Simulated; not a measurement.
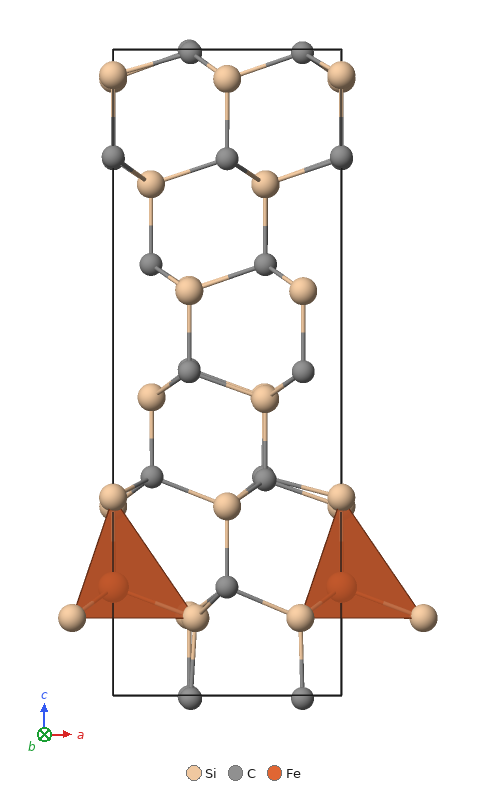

Shown here is a polyhedral view of the crystal, taken along the b axis. Atoms at the boundary of the simulation cell (the box) are drawn once for each face, edge or corner they touch. Some neighbours outside the box are added.

Edges and angles: a = 6.19 Å, b = 6.19 Å, c = 15.17 Å, α = 90.00°, β = 90.00°, γ = 120.00°.

Treated as bonds: C–Si up to 2.17 Å, Fe–Si up to 2.31 Å (cut-off distances).

The composition is FeSi₂₄C₂₃.

### What is the coordination of C?

Four Si in a distorted tetrahedral arrangement at about 1.9 Å.

### To which atoms is each Fe bonded?

Each Fe has four Si in a tetrahedral arrangement at about 2.1 Å.

### How far does the bonding extend?

The bonds build a three-dimensional framework.

### What are the polyhedra, and do they share corners, edges or faces?

The polyhedra are FeSi4 tetrahedra; they share no atoms with one another.

The structure was taken from a structure as deposited in the Crystallography Open Database, repeated into a supercell with a point defect put in. The atoms were relaxed in a fixed cell with DFT, PBE, plane-wave PAW, scalar-relativistic.

Cost: a run of the calculation behind this (48 atoms in its input) took 12 min of wall time on 4 threads of Arm Neoverse V1, with a peak memory of 3.7 GiB. The command was `dft run input.yaml --threads 4 --pin off --max-ram 10240MiB --backend cpu --events-out ev --progress --plain --runs-dir out`. The host was shared, and the program was a development build.
